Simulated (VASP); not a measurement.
# Geometry relaxation, with input and output: CaHBr (part 3 of 4)

The same run, continued: CaHBr (P4/nmm, 6 atoms in the cell); Kohn-Sham DFT of a periodic cell, LDA, VASP PAW LDA potentials, recommended, no spin polarisation (VASP 6.6.1); cutoff 600 eV, 6×6×4 k-mesh, Gaussian smearing of 0.02 eV. The structure derives from an entry of the Crystallography Open Database.

Geometry of the input (Å; fractional positions):
```
3.8580  0.0000  0.0000
0.0000  3.8580  0.0000
0.0000  0.0000  7.9110
Br 0.5000  0.0000  0.3300
Br 0.0000  0.5000  0.6700
Ca 0.5000  0.0000  0.8600
Ca 0.0000  0.5000  0.1400
H  0.5000  0.5000  0.0000
H  0.0000  0.0000  0.0000
```

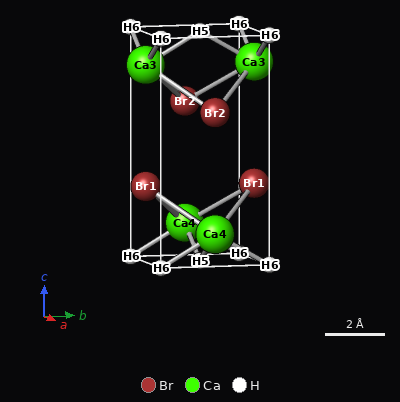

The structure as given in the input (ball-and-stick view of the cell of the calculation, seen slightly off an axis; atoms are numbered from 1 in the order of the input).

Parts of OUTCAR, continued:
```
  FORCE on cell =-STRESS in cart. coord.  units (eV):
  Direction    XX          YY          ZZ          XY          YZ          ZX
  --------------------------------------------------------------------------------------
  -------------------------------------------------------------------------------------
  Total       -0.7328064     -0.7328064     -0.3273518      0.0000000      0.0000000     -0.0000000
  in kB      -10.4187026    -10.4187026     -4.6541367      0.0000000      0.0000000     -0.0000000
  external PRESSURE =      -8.4971806 kB  Pullay stress =       0.0000000 kB

 VOLUME and BASIS-vectors are now :
 -----------------------------------------------------------------------------
  energy-cutoff  :      600.00
  volume of cell :      112.69
      direct lattice vectors                 reciprocal lattice vectors
     3.798238121  0.000000000 -0.000000000     0.263279965  0.000000000 -0.000000000
     0.000000000  3.798238121  0.000000000     0.000000000  0.263279965  0.000000000
     0.000000000  0.000000000  7.811272776     0.000000000  0.000000000  0.128020110

 POSITION                                       TOTAL-FORCE (eV/Angst)
 -----------------------------------------------------------------------------------
      1.89912      0.00000      2.54546        -0.000000      0.000000     -0.328085
      3.79824      1.89912      5.26581         0.000000     -0.000000      0.328085
      1.89912      0.00000      6.66385        -0.000000     -0.000000     -0.807184
      3.79824      1.89912      1.14742         0.000000      0.000000      0.807184
      1.89912      1.89912     -0.00000        -0.000000     -0.000000     -0.000000
      3.79824      3.79824     -0.00000        -0.000000     -0.000000     -0.000000
 -----------------------------------------------------------------------------------
    total drift:                                0.000000     -0.000000      0.000000

  FREE ENERGIE OF THE ION-ELECTRON SYSTEM (eV)
  ---------------------------------------------------
  free  energy   TOTEN  =       -24.0658835716 eV

  energy  without entropy=      -24.0658835716  energy(sigma->0) =      -24.06588357

--------------------------------------- Ionic step        3  -------------------------------------------

 number of electron      36.0000001 magnetization

------------------------ aborting loop because EDIFF is reached ----------------------------------------

  FORCE on cell =-STRESS in cart. coord.  units (eV):
  Direction    XX          YY          ZZ          XY          YZ          ZX
  --------------------------------------------------------------------------------------
  -------------------------------------------------------------------------------------
  Total        1.0122486      1.0122486      0.9860909      0.0000000      0.0000000      0.0000000
  in kB       15.1075498     15.1075498     14.7171525      0.0000000      0.0000000      0.0000000
  external PRESSURE =      14.9774174 kB  Pullay stress =       0.0000000 kB

 VOLUME and BASIS-vectors are now :
 -----------------------------------------------------------------------------
  energy-cutoff  :      600.00
  volume of cell :      107.35
      direct lattice vectors                 reciprocal lattice vectors
     3.733187583  0.000000000 -0.000000000     0.267867601  0.000000000 -0.000000000
     0.000000000  3.733187583  0.000000000     0.000000000  0.267867601  0.000000000
     0.000000000  0.000000000  7.702720139     0.000000000  0.000000000  0.129824268

 POSITION                                       TOTAL-FORCE (eV/Angst)
 -----------------------------------------------------------------------------------
      1.86659      0.00000      2.47502         0.000000     -0.000000      0.111983
      0.00000      1.86659      5.22770        -0.000000      0.000000     -0.111983
      1.86659      0.00000      6.51271        -0.000000     -0.000000     -0.385447
      0.00000      1.86659      1.19001         0.000000      0.000000      0.385447
      1.86659      1.86659      7.70272        -0.000000     -0.000000      0.000000
      0.00000      0.00000      7.70272        -0.000000      0.000000      0.000000
 -----------------------------------------------------------------------------------
    total drift:                                0.000000      0.000000      0.000000

  FREE ENERGIE OF THE ION-ELECTRON SYSTEM (eV)
  ---------------------------------------------------
  free  energy   TOTEN  =       -24.1366789646 eV

  energy  without entropy=      -24.1366789646  energy(sigma->0) =      -24.13667896

 E-fermi :   1.8359     XC(G=0):  -9.7039     alpha+bet : -9.9787

 val. band max:        1.6510081178   @ k =   0.0000   0.0000   0.5000
 cond. band min:       5.1900892423   @ k =   0.0000   0.0000   0.5000
 fundamental gap:      3.5390811245
 Fermi energy:         1.8358736488

 k-point     1 :       0.0000    0.0000    0.0000
  band No.  band energies     occupation
      1     -36.7272      2.00000
      2     -36.7010      2.00000
      3     -18.1897      2.00000
      4     -18.0368      2.00000
      5     -18.0234      2.00000
      6     -18.0234      2.00000
      7     -17.9635      2.00000
      8     -17.9635      2.00000
      9     -12.5631      2.00000
     10     -12.0908      2.00000
     11      -2.6456      2.00000
     12      -0.0707      2.00000
     13       0.1105      2.00000
     14       0.1105      2.00000
     15       0.2290      2.00000
     16       0.6988      2.00000
     17       0.6988      2.00000
     18       1.2437      2.00000
     19       5.3516      0.00000
     20       5.9052      0.00000
     21       6.8318      0.00000
     22       6.8318      0.00000

 k-point     2 :       0.1667    0.0000    0.0000
  band No.  band energies     occupation
      1     -36.7229      2.00000
      2     -36.7002      2.00000
      3     -18.1758      2.00000
      4     -18.0985      2.00000
      5     -18.0154      2.00000
      6     -18.0115      2.00000
      7     -18.0060      2.00000
      8     -17.9634      2.00000
      9     -12.4629      2.00000
     10     -12.0492      2.00000
     11      -2.4095      2.00000
     12      -0.7854      2.00000
     13      -0.5114      2.00000
     14       0.1530      2.00000
     15       0.2552      2.00000
     16       0.6513      2.00000
     17       0.9698      2.00000
     18       1.2715      2.00000
     19       5.7118      0.00000
     20       5.7587      0.00000
     21       6.5744      0.00000
     22       6.5795      0.00000

 k-point     3 :       0.3333    0.0000    0.0000
  band No.  band energies     occupation
      1     -36.7130      2.00000
      2     -36.6998      2.00000
      3     -18.1842      2.00000
      4     -18.1773      2.00000
      5     -18.0698      2.00000
      6     -18.0127      2.00000
      7     -17.9962      2.00000
      8     -17.9662      2.00000
      9     -12.2343      2.00000
     10     -11.9892      2.00000
     11      -1.8269      2.00000
     12      -1.6822      2.00000
     13      -1.4254      2.00000
     14      -0.0063      2.00000
     15       0.2571      2.00000
     16       0.5309      2.00000
     17       1.1990      2.00000
     18       1.2599      2.00000
     19       5.5998      0.00000
     20       6.0737      0.00000
     21       6.4464      0.00000
     22       6.7674      0.00000

 k-point     4 :       0.5000    0.0000    0.0000
  band No.  band energies     occupation
      1     -36.7038      2.00000
      2     -36.7038      2.00000
      3     -18.2169      2.00000
      4     -18.2169      2.00000
      5     -18.0420      2.00000
      6     -18.0420      2.00000
      7     -17.9771      2.00000
      8     -17.9771      2.00000
      9     -12.0381      2.00000
     10     -12.0381      2.00000
     11      -2.0040      2.00000
     12      -2.0040      2.00000
     13      -0.8104      2.00000
     14      -0.8104      2.00000
     15       0.3883      2.00000
     16       0.3883      2.00000
     17       1.2957      2.00000
     18       1.2957      2.00000
     19       5.8105      0.00000
     20       5.8105      0.00000
     21       6.8389      0.00000
     22       6.8389      0.00000

 k-point     5 :       0.1667    0.1667    0.0000
  band No.  band energies     occupation
      1     -36.7188      2.00000
      2     -36.6992      2.00000
      3     -18.1642      2.00000
      4     -18.0967      2.00000
      5     -18.0642      2.00000
      6     -18.0264      2.00000
      7     -17.9914      2.00000
      8     -17.9897      2.00000
      9     -12.3783      2.00000
     10     -12.0154      2.00000
     11      -2.1783      2.00000
     12      -0.7254      2.00000
     13      -0.7092      2.00000
     14      -0.5575      2.00000
     15       0.1935      2.00000
     16       0.4457      2.00000
     17       1.1116      2.00000
     18       1.1528      2.00000
     19       5.8313      0.00000
     20       6.2617      0.00000
     21       6.4034      0.00000
     22       6.8227      0.00000

 [... the levels of 18 k-points are left out ...]

 k-point    24 :       0.5000    0.0000    0.5000
  band No.  band energies     occupation
      1     -36.7038      2.00000
      2     -36.7038      2.00000
      3     -18.2197      2.00000
      4     -18.2197      2.00000
      5     -18.0392      2.00000
      6     -18.0392      2.00000
      7     -17.9771      2.00000
      8     -17.9771      2.00000
      9     -12.0365      2.00000
     10     -12.0365      2.00000
     11      -2.2214      2.00000
     12      -2.2214      2.00000
     13      -0.0590      2.00000
     14      -0.0590      2.00000
     15       0.3850      2.00000
     16       0.3850      2.00000
     17       0.5746      2.00000
     18       0.5746      2.00000
     19       6.2962      0.00000
     20       6.2962      0.00000
     21       7.0642      0.00000
     22       7.0642      0.00000

 [... further k-points ...]

[... ionic steps 4 to 18 ...]

--------------------------------------- Ionic step       19  -------------------------------------------

 number of electron      35.9999993 magnetization

------------------------ aborting loop because EDIFF is reached ----------------------------------------

  FORCE on cell =-STRESS in cart. coord.  units (eV):
  Direction    XX          YY          ZZ          XY          YZ          ZX
  --------------------------------------------------------------------------------------
  -------------------------------------------------------------------------------------
  Total        0.0393431      0.0393431      0.0089969      0.0000000      0.0000000     -0.0000000
  in kB        0.5935742      0.5935742      0.1357367      0.0000000      0.0000000     -0.0000000
  external PRESSURE =       0.4409617 kB  Pullay stress =       0.0000000 kB

 VOLUME and BASIS-vectors are now :
 -----------------------------------------------------------------------------
  energy-cutoff  :      600.00
  volume of cell :      106.20
      direct lattice vectors                 reciprocal lattice vectors
     3.786413715 -0.000000000 -0.000000000     0.264102149  0.000000000 -0.000000000
     0.000000000  3.786413715  0.000000000     0.000000000  0.264102149 -0.000000000
     0.000000000  0.000000000  7.407099849     0.000000000  0.000000000  0.135005605

 POSITION                                       TOTAL-FORCE (eV/Angst)
 -----------------------------------------------------------------------------------
      1.89321      0.00000      2.49324         0.000000      0.000000      0.013573
      0.00000      1.89321      4.91386        -0.000000     -0.000000     -0.013573
      1.89321      0.00000      6.14601         0.000000      0.000000      0.013844
      0.00000      1.89321      1.26109        -0.000000     -0.000000     -0.013844
      1.89321      1.89321     -0.00000         0.000000     -0.000000     -0.000000
      0.00000      0.00000      0.00000         0.000000     -0.000000     -0.000000
 -----------------------------------------------------------------------------------
    total drift:                                0.000000      0.000000      0.000000

  FREE ENERGIE OF THE ION-ELECTRON SYSTEM (eV)
  ---------------------------------------------------
  free  energy   TOTEN  =       -24.1883762561 eV

  energy  without entropy=      -24.1883762561  energy(sigma->0) =      -24.18837626

--------------------------------------- Ionic step       20  -------------------------------------------

 number of electron      35.9999993 magnetization

------------------------ aborting loop because EDIFF is reached ----------------------------------------

  FORCE on cell =-STRESS in cart. coord.  units (eV):
  Direction    XX          YY          ZZ          XY          YZ          ZX
  --------------------------------------------------------------------------------------
  -------------------------------------------------------------------------------------
  Total       -0.0044277     -0.0044277     -0.0149139      0.0000000      0.0000000      0.0000000
  in kB       -0.0667371     -0.0667371     -0.2247927      0.0000000      0.0000000      0.0000000
  external PRESSURE =      -0.1194223 kB  Pullay stress =       0.0000000 kB

 VOLUME and BASIS-vectors are now :
 -----------------------------------------------------------------------------
  energy-cutoff  :      600.00
  volume of cell :      106.30
      direct lattice vectors                 reciprocal lattice vectors
     3.788108620 -0.000000000 -0.000000000     0.263983983  0.000000000 -0.000000000
     0.000000000  3.788108620  0.000000000     0.000000000  0.263983983 -0.000000000
     0.000000000  0.000000000  7.407572802     0.000000000  0.000000000  0.134996986

 POSITION                                       TOTAL-FORCE (eV/Angst)
 -----------------------------------------------------------------------------------
      1.89405      0.00000      2.49433         0.000000      0.000000      0.005163
      0.00000      1.89405      4.91324        -0.000000     -0.000000     -0.005163
      1.89405      0.00000      6.14726         0.000000      0.000000      0.005906
      0.00000      1.89405      1.26032        -0.000000     -0.000000     -0.005906
      1.89405      1.89405      7.40757         0.000000      0.000000      0.000000
      0.00000      0.00000      7.40757         0.000000     -0.000000      0.000000
 -----------------------------------------------------------------------------------
    total drift:                                0.000000      0.000000      0.000000

  FREE ENERGIE OF THE ION-ELECTRON SYSTEM (eV)
  ---------------------------------------------------
  free  energy   TOTEN  =       -24.1884260202 eV

  energy  without entropy=      -24.1884260202  energy(sigma->0) =      -24.18842602

--------------------------------------- Ionic step       21  -------------------------------------------

 number of electron      35.9999993 magnetization

 Free energy of the ion-electron system (eV)
  ---------------------------------------------------
  ext. energy  EPLUGINS =         0.00000000
  ---------------------------------------------------
  free energy    TOTEN  =       -24.18842760 eV

  energy without entropy =      -24.18842760  energy(sigma->0) =      -24.18842760

 E-fermi :   2.0965     XC(G=0):  -9.7975     alpha+bet :-10.1602

 val. band max:        1.8953764051   @ k =   0.0000   0.0000   0.5000
 cond. band min:       5.2949149130   @ k =   0.0000   0.0000   0.5000
 fundamental gap:      3.3995385079
 Fermi energy:         2.0964928231
```

Timing: the LDA cell relaxation behind this (6 atoms in its input) needed 7.6 min (wall time) on 2 MPI ranks of Intel Xeon Platinum 8488C (Sapphire Rapids). Command: `mpirun -np 2 vasp_std > vasp.out`. The host was shared, so the time is rough.
